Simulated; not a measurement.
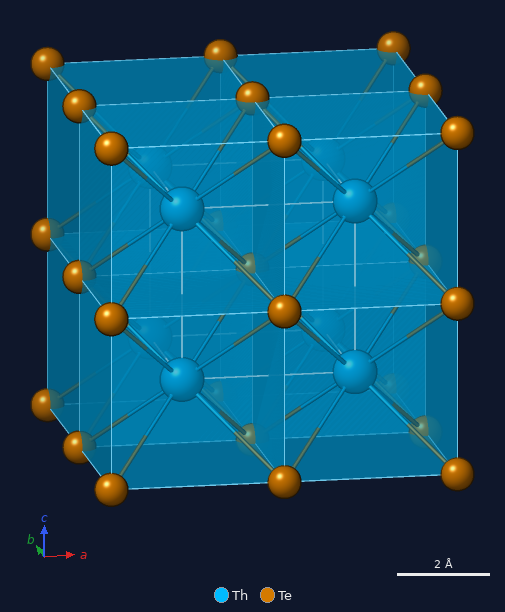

The starting point is a crystal of ThTe (set up in Pm-3m). A polyhedral model of the cell of the calculation, seen slightly off an axis.

Level of theory: DFT, PBE, PAW with the program's default frozen-core files, scalar-relativistic. (plane-wave cutoff 420 eV; k-point mesh 11 × 11 × 11; occupations fermi dirac; smearing width 0.05 eV; no spin polarisation)

The variant: All lengths are scaled by −1.0 % (volume −3.0 %), the atoms keeping their fractional coordinates. No relaxation follows.

> What does the calculation give for the changed structure?

Some distances before and after: Te–Th 3.314 → 3.281 Å. The space group stays Pm-3m (No. 221). It costs 17.2 meV per atom. Pressure: 1.8 GPa before, 4.8 GPa after. All forces vanish by symmetry.

Time and hardware: of two timed runs behind this (inputs of 2 atoms), the shorter took 5 s of wall time and the longer 17 s, on one thread (processor not recorded). The program was a development build.
